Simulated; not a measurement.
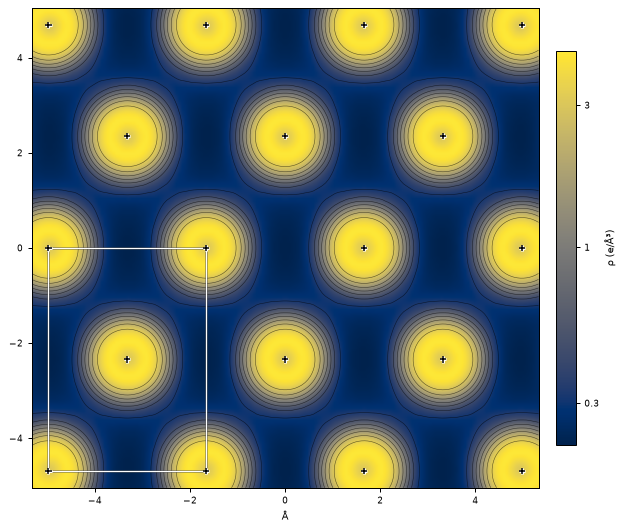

The valence charge density (pseudo) on a plane through atoms (crosses mark nuclei in the plane).

Computed with DFT PBE, scalar-relativistic, plane waves, PAW.

Candidates:
A. Ta, a = 3.32 Å, b = 3.32 Å, c = 3.32 Å, α = 90.00°, β = 90.00°, γ = 90.00°. Space group Im-3m; a cell that goes back to a database of computed crystals (as listed there, or changed since), not necessarily the ambient phase; computed without spin polarisation.
B. ZrS (slab), a = 3.70 Å, b = 3.70 Å, c = 22.23 Å, α = 90.00°, β = 90.00°, γ = 90.00°. Relaxed with some atoms or directions held in place (force components of up to 1.1 eV/Å remain).
C. GaN, a = 3.15 Å, b = 5.24 Å, c = 3.22 Å, α = 90.00°, β = 117.84°, γ = 90.00°. Space group P2₁; changed on purpose from its base cell (strain -0.0500 x Voigt [0, 0, 0, 0, 0, 1], atoms carried along); not relaxed (largest force 0.4 eV/Å).

Question: Which candidate gave the map?

Answer: Candidate A: Ta on the (110) plane of the conventional cell, which holds Ta. Ta–Ta (2.87 Å): the density is about 0.3 e/Å³ at the midpoint.

Wall times: PBE cell relaxation, 6.6 s on one thread of Intel Xeon 6975P-C (Granite Rapids); PBE single point (4 atoms), 15 s on one thread of Intel Xeon 6975P-C (Granite Rapids); PBE relaxation (6 atoms), 2.8 min on one thread of Intel Xeon at 2.7 GHz. This isn't a like-for-like benchmark. The hosts were shared, so the times are rough. The program was a development build.
